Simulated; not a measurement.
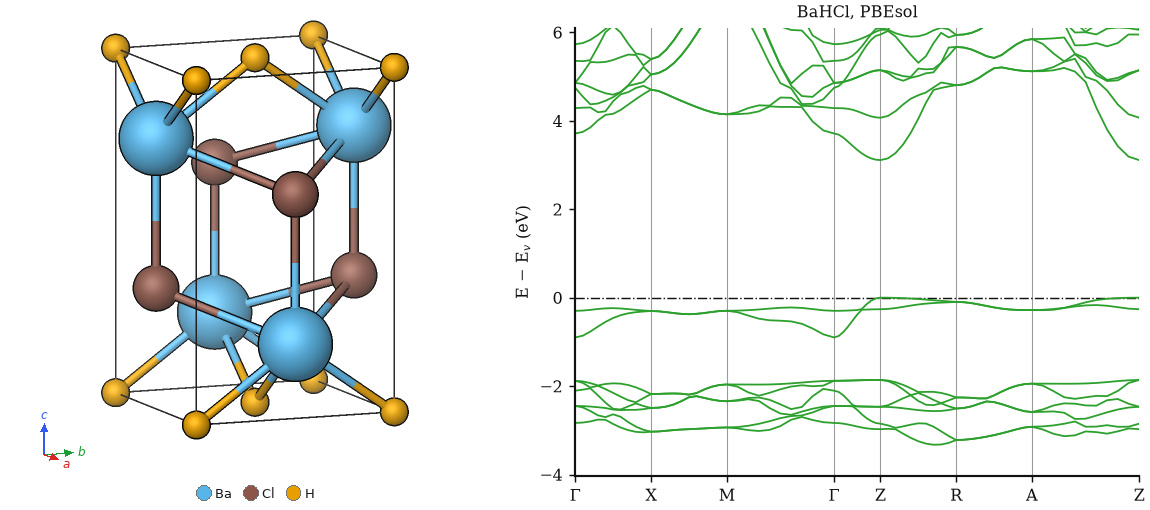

Band structure, beside the structure. Energies are counted from the top of the valence band. The path runs straight from each named point to the next.

System: BaHCl, space group P4/nmm, 6 atoms in the cell.

Space group P4/nmm:1 (No. 129). a = 4.408 Å, b = 4.408 Å, c = 7.202 Å, α = 90.00°, β = 90.00°, γ = 90.00°
```csv
atom,site,symmetry,x,y,z
Ba,2c,4mm,0.5000,0.0000,0.7850
Cl,2c,4mm,0.5000,0.0000,0.3500
H,2a,-4m2,0.5000,0.5000,0.0000
```

Method: PBEsol, all-electron LAPW, no spin polarisation, no spin-orbit coupling, 6×6×4 k mesh, Fermi-Dirac smearing of 0.05 eV.

**What does the band structure say about the gap?**

A wide-gap semiconductor or insulator. The gap along this path is 3.11 eV and direct: both edges lie at Z. At R the top valence band lies only 0.10 eV lower.

**What are the direct gaps at A, R and Z?**

The direct gaps are 5.40 eV at A, 4.90 eV at R and 3.11 eV at Z.

**How many bands meet at the valence-band top?**

The top valence level at Z is a single band, not degenerate (spin aside).

LDA, GGA and most meta-GGA functionals understate gaps.

The PBEsol band structure behind this (6 atoms in its input) took 22 s (wall time) on 4 threads of Intel Xeon at 2.5 GHz (Skylake/Cascade Lake), with a peak memory of 0.47 GiB. The host was shared with other jobs. The program was a development build.
